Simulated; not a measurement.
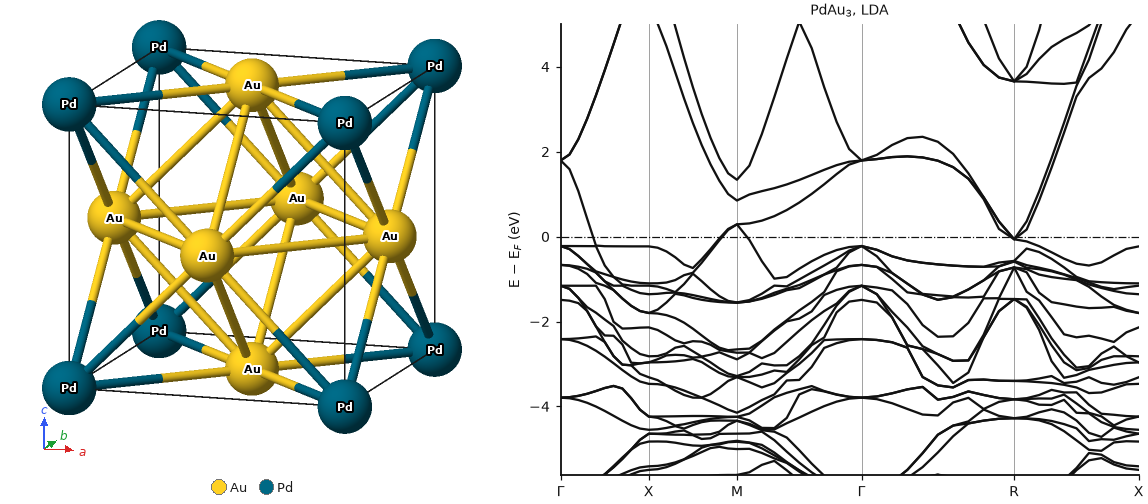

Band structure of PdAu₃, space group Pm-3m, 4 atoms in the cell (cubic a = 4.071 Å), beside the structure. Level of theory: LDA, all-electron LAPW, no spin polarisation, no spin-orbit coupling, 7×7×7 k mesh, Fermi-Dirac smearing of 0.05 eV. Energies are counted from the Fermi level.

A metal: bands cross the Fermi level along this path. Bands cross the Fermi level on every line of the path.

Spin-orbit coupling is left out, which matters for Au. The cell is at −10 GPa in this functional. The cell comes from a database of computed structures, and whether it is the stable form of this composition wasn't checked. Bands are joined in order of energy, so crossings between the computed points show as kinks or gaps.

Timing: the LDA band structure behind this (4 atoms in its input) needed 40 s on 2 threads of Arm Neoverse V1, with a peak memory of 0.52 GiB. The host was shared, and the program was a development build.
